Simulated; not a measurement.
System: PbS, space group R3m (No. 160).

The given structure:
```
Pb S
1.0
     2.11266    1.21975    3.45192
    -2.11266    1.21975    3.45192
     0.00000   -2.43949    3.45192
Pb S
1 1
Direct
  0.98057 0.98057 0.98057
  0.47504 0.47504 0.47504
```

Computed with an electronic-structure code: plane-wave DFT, no spin polarisation; energies at scaled volumes of the given cell, shape and fractions fixed, counted from the fit's minimum, third-order Birch-Murnaghan fit. Level: PBE0.

k mesh 6×6×6; occupations Fermi–Dirac; smearing width 0.05 eV; potentials built-in PAW; wave cutoff 420 eV; density cutoff 1680 eV.

Describe the result: the energy and pressure against volume. The volume takes the values 25.08, 25.62, 26.15, 26.69, 27.22, 27.75, 28.29 Å³/atom.

A third-order Birch–Murnaghan fit gives V0 = 26.61 Å³/atom, B0 = 57.7 GPa and B′ = 4.3. The energy is 17.50 meV/atom at volume 25.08 Å³/atom and 17.08 meV/atom at 28.29 Å³/atom; the lowest computed point is at volume 26.69 Å³/atom (0.04 meV/atom). The pressure falls from 3.87 GPa at volume 25.08 Å³/atom to −3.10 GPa at 28.29 Å³/atom, and changes sign near 26.61 Å³/atom.

```
volume (Å³/atom)  energy (meV/atom)  pressure (GPa)
           25.08              17.50            3.87
           25.62               7.13            2.38
           26.15               1.47            1.04
           26.69               0.04           -0.16
           27.22               2.41           -1.25
           27.75               8.20           -2.22
           28.29              17.08           -3.10
```

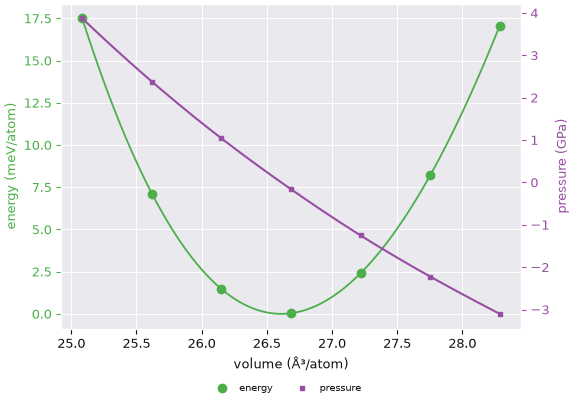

Limits of the calculation: spin-orbit coupling left out, heavy elements; the atomic fractions, and in a volume scan the shape, are frozen while scaling, which makes layered, chain and framework solids too stiff.

Run time: the PBE0 equation of state behind this (2 atoms in its input) took 2.5 min of wall time on 2 threads of AMD EPYC 7R13 (Zen 3). The host was shared, and the program was a development build.
